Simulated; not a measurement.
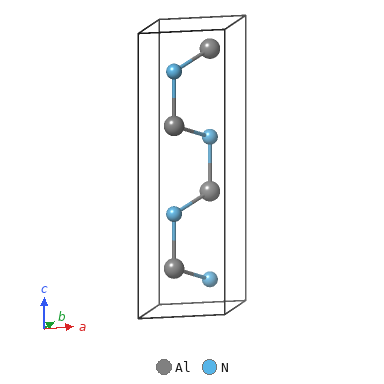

System: AlN, space group P6_3mc (No. 186). The picture shows the cell.

The given structure:
```xyz
8
Lattice="-3.1067 0.0000 0.0000 -1.5533 -2.6905 0.0000 0.0000 0.0000 9.9568" Properties=species:S:1:pos:R:3 pbc="T T T"
Al   -1.5533   -0.8968    6.5177
Al   -1.5533   -0.8968    1.5393
Al   -3.1067   -1.7936    9.0069
Al   -3.1067   -1.7936    4.0285
N    -1.5533   -0.8968    8.4175
N    -1.5533   -0.8968    3.4391
N    -3.1067   -1.7936    0.9499
N    -3.1067   -1.7936    5.9283
```

Calculation: rigid opening of a crystal across a plane by lengthening cell vector c along the normal, one cut a cell, unrelaxed, by plane-wave density functional theory with PAW datasets, free energies less that of the undisturbed cell; scalar-relativistic. Level: r2SCAN, no spin polarisation.

- wave cutoff: 500 eV
- k mesh: 8×8×3
- occupations: Gaussian
- smearing width: 0.05 eV
- k shift: (0, 0, 0) (mesh steps)
- start: relaxed
- height of the cut: 0 (fraction of cell vector c)

Describe the result: the separation energy and traction against opening. The opening takes the values −0.30, −0.15, 0.00, 0.25, 0.50, 0.75, 1.00, 1.50, 2.00, 3.00, 4.50, 6.00 Å.

The energy levels off at about 8280 mJ/m², the work of separating the two rigid halves, or 4140 mJ/m² for each new face on average. The energy rises on both sides of the starting structure, which is therefore the lowest of these points. The separation energy is 2002.0 mJ/m² at opening −0.30 Å and 8276.6 mJ/m² at 6.00 Å; the lowest computed point is at opening 0.00 Å (0.0 mJ/m²). The traction goes from −170 GPa at opening −0.30 Å to 0 GPa at 6.00 Å, not monotonically, with a high of 49 GPa at 0.50 Å. The greatest sampled traction is 48.8 GPa.

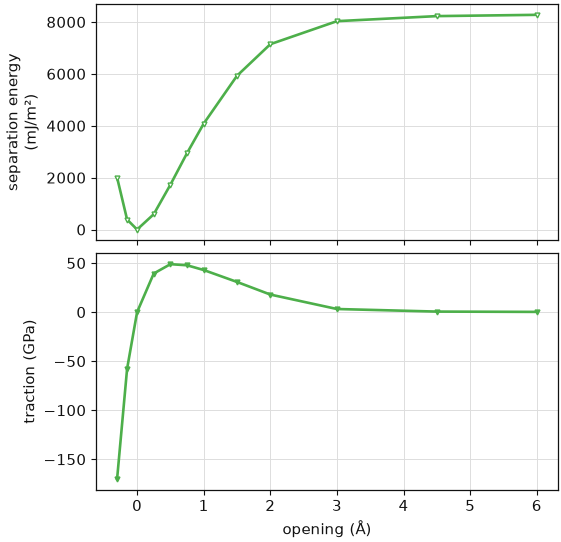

Keep in mind: gap closes along the scan on a mesh chosen for the insulator; odd k mesh can miss points on the zone edge.

Cost: 12 of the runs behind this (r2SCAN single point; inputs of 8 atoms) needed 5.2 to 18 s of wall time each (median 8.4 s), on 2 threads of Arm Neoverse V1. Launch command: `dft run input.yaml --threads 2 --pin off --max-ram 5120MiB --backend cpu --events-out ev --progress --plain --runs-dir out`. The hosts were shared, so the times are rough. The program was a development build.
